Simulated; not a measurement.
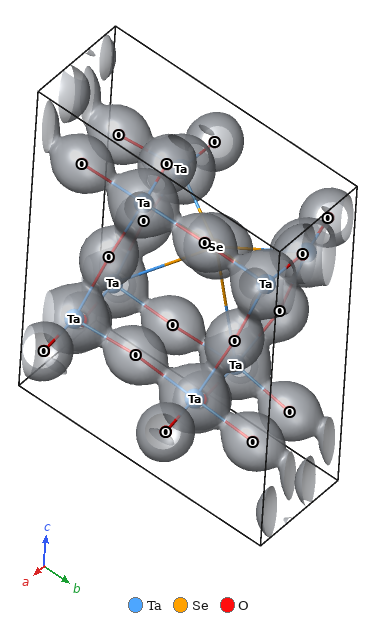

Figure. Ta₈SeO₁₉ (cell with a defect). Isosurface of the valence charge density (pseudo) at 0.8 e/Å³ (grey), seen slightly off an axis. Sticks mark near contacts.

The calculation used DFT PBEsol, scalar-relativistic, plane waves, PAW.

The density is the valence pseudo-density of a PAW calculation; it isn't the true density close to the nuclei.

### What does this surface tell about the bonding?

At this value the density is joined into chains; it holds about 75 % of the electrons treated as valence (semicore included). It bridges the sampled Ta–O (1.86 Å), Ta–O (1.91 Å) and Ta–O (1.95 Å) contacts, where the density stays above the isovalue. It is pinched off along the sampled Ta–Se (2.45 Å) contacts. On the grid the lowest density along these lines, outside the cores, is 1.2 e/Å³ (Ta–O, 1.86 Å), 0.61 e/Å³ (Ta–Se, 2.45 Å), 1 e/Å³ (Ta–O, 1.91 Å) and 0.94 e/Å³ (Ta–O, 1.95 Å).

### Does the calculation give a band gap?

It is gapped, with a Kohn–Sham gap of 1.1 eV at the computed k-points (the band edges may lie off the mesh, which would make the gap smaller).

Time and hardware: the PBEsol relaxation behind this (28 atoms in its input) took 3.6 min of wall time on 4 threads of Arm Neoverse V1, with a peak memory of 1.5 GiB. The command was `dft run input.yaml --threads 4 --pin off --max-ram 10240MiB --backend cpu --events-out ev --progress --plain --runs-dir out`. The host was shared with other jobs. The program was a development build.
